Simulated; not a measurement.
TiO₂

```
Ti O
1.0
    -5.65319    1.88440   -4.77915
    -1.88440   -5.65319    4.77915
     1.88440    5.65319    4.77915
Ti O
10 20
Direct
  0.40000 0.60000 0.80000
  0.00000 0.00000 0.00000
  0.80000 0.20000 0.60000
  0.60000 0.40000 0.20000
  0.20000 0.80000 0.40000
  0.70000 0.55000 0.65000
  0.30000 0.95000 0.85000
  0.10000 0.15000 0.45000
  0.90000 0.35000 0.05000
  0.50000 0.75000 0.25000
  0.70000 0.75743 0.85743
  0.30000 0.15743 0.05743
  0.10000 0.35743 0.65743
  0.90000 0.55743 0.25743
  0.50000 0.95743 0.45743
  0.60000 0.60743 0.40743
  0.20000 0.00743 0.60743
  0.00000 0.20743 0.20743
  0.80000 0.40743 0.80743
  0.40000 0.80743 0.00743
  0.70000 0.34257 0.44257
  0.30000 0.74257 0.64257
  0.10000 0.94257 0.24257
  0.90000 0.14257 0.84257
  0.50000 0.54257 0.04257
  0.40000 0.39257 0.59257
  0.00000 0.79257 0.79257
  0.80000 0.99257 0.39257
  0.60000 0.19257 0.99257
  0.20000 0.59257 0.19257
```

Space group I4₁/amd; a cell that goes back to a database of computed crystals (as listed there, or changed since), not necessarily the ambient phase; computed without spin polarisation.

Method: DFT PBEsol, scalar-relativistic, plane waves, PAW.

What can the converged valence pseudo-density and electron localisation function tell about the bonding?

Ti–O (1.93 Å): ρ is about 0.76 e/Å³ halfway; the ELF peaks at about 0.85 in the valence shell of O, 0.6 Å from its nucleus, and is about 0.20 at the midpoint; no localised pair shows between them.

Does the calculation give a band gap?

It is gapped, with a Kohn–Sham gap of 2.3 eV at the computed k-points (the band edges may lie off the mesh, which would make the gap smaller).

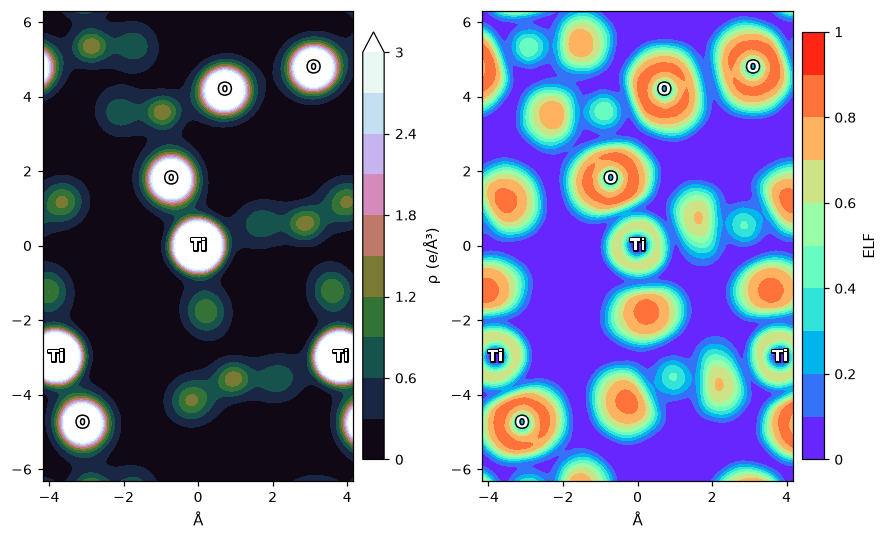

Computed valence pseudo-density and electron localisation function on the (011) plane of the calculation cell, in this order. Atoms just off the plane (Ti, 0.7 Å away and O, 0.7 Å away) can leave unmarked features too.

The density is the valence pseudo-density of a PAW calculation; it isn't the true density close to the nuclei.

The PBEsol single point behind this (30 atoms in its input) took 2.8 s (wall time) on 8 threads of Arm Neoverse V1, with a peak memory of 1 GiB. Command: `dft run input.yaml --threads 8 --pin off --max-ram 16384MiB --backend cpu --events-out ev --progress --plain --runs-dir out`. The host was shared with other jobs. The program was a development build.
